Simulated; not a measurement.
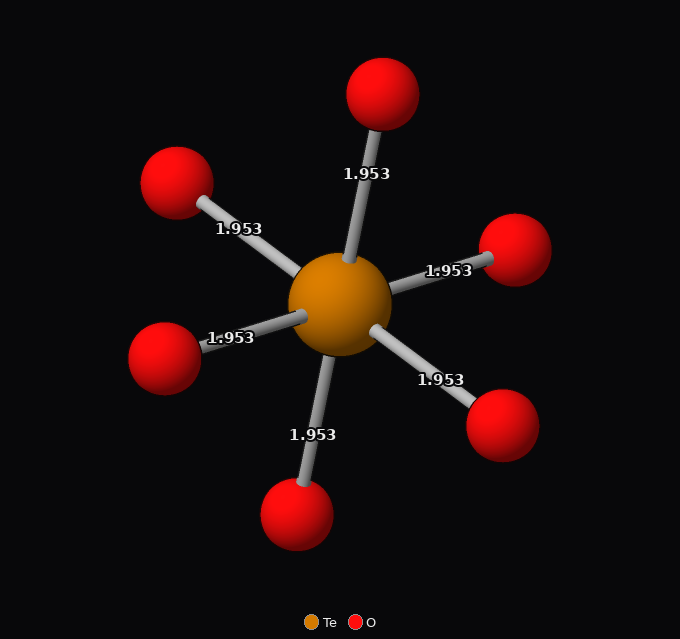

The surroundings of site Te1 (at 0.000, 0.000, 0.000) in TeO3 in space group R-3c, with bond lengths in Å.

Origin of the cell: the end point of a relaxation with DFT, PAW plane waves, pbe.

```yaml
crystal:
  lattice:
    - [5.05298, 0.00000, 0.00000]
    - [-2.52649, 4.37601, 0.00000]
    - [0.00000, 0.00000, 13.23678]
  atoms:
    - { symbol: O, position: [0.03106, 0.69773, 0.08333] }
    - { symbol: O, position: [0.66667, 0.96894, 0.08333] }
    - { symbol: O, position: [0.30227, 0.33333, 0.08333] }
    - { symbol: O, position: [0.63561, 0.63561, 0.25000] }
    - { symbol: O, position: [0.00000, 0.36439, 0.25000] }
    - { symbol: O, position: [0.36439, 0.00000, 0.25000] }
    - { symbol: Te, position: [0.00000, 0.00000, 0.00000] }
    - { symbol: Te, position: [0.33333, 0.66667, 0.16667] }
    - { symbol: O, position: [0.69773, 0.03106, 0.41667] }
    - { symbol: O, position: [0.33333, 0.30227, 0.41667] }
    - { symbol: O, position: [0.96894, 0.66667, 0.41667] }
    - { symbol: O, position: [0.30227, 0.96894, 0.58333] }
    - { symbol: O, position: [0.66667, 0.69773, 0.58333] }
    - { symbol: O, position: [0.03106, 0.33333, 0.58333] }
    - { symbol: Te, position: [0.66667, 0.33333, 0.33333] }
    - { symbol: Te, position: [0.00000, 0.00000, 0.50000] }
    - { symbol: O, position: [0.36439, 0.36439, 0.75000] }
    - { symbol: O, position: [0.00000, 0.63561, 0.75000] }
    - { symbol: O, position: [0.63561, 0.00000, 0.75000] }
    - { symbol: O, position: [0.96894, 0.30227, 0.91667] }
    - { symbol: O, position: [0.33333, 0.03106, 0.91667] }
    - { symbol: O, position: [0.69773, 0.66667, 0.91667] }
    - { symbol: Te, position: [0.33333, 0.66667, 0.66667] }
    - { symbol: Te, position: [0.66667, 0.33333, 0.83333] }
```

Bond valence s = exp((R0 − d)/b), R0 fitted to published crystal structures with b = 0.37 Å; R0 in Å: Te6+–O 1.924.

Q: Calculate the bond-valence sum of Te1 from the bonds drawn.

A: 6 × 0.925 = 5.55 v.u., against a formal valence of 6: underbonded (bonds long for this ion) by 0.45.

Q: And over the whole structure?

A:
| site | x, y, z | formal valence | bond-valence sum | difference |
| --- | --- | --- | --- | --- |
| O1 | 0.031, 0.698, 0.083 | −2 | 1.89 | -0.11 |
| Te1 | 0.000, 0.000, 0.000 | +6 | 5.66 | -0.34 |

These sums include all anions within 5 Å. The global instability index (root mean square of the differences over all atoms) is 0.20 v.u.: moderate strain, common in real structures. Cells relaxed with PBE tend to have slightly long bonds, which would lower such sums; a cell held at other lengths needn't follow.

Time and hardware: the run behind this (8 atoms in its input) took 71 s of wall time on 2 threads of Arm Neoverse V1, with a peak memory of 0.44 GiB. The command was `dft run input.yaml --threads 2 --pin off --max-ram 3584MiB --backend cpu --events-out ev --progress --plain --runs-dir out`. The host was shared with other jobs. The program was a development build.
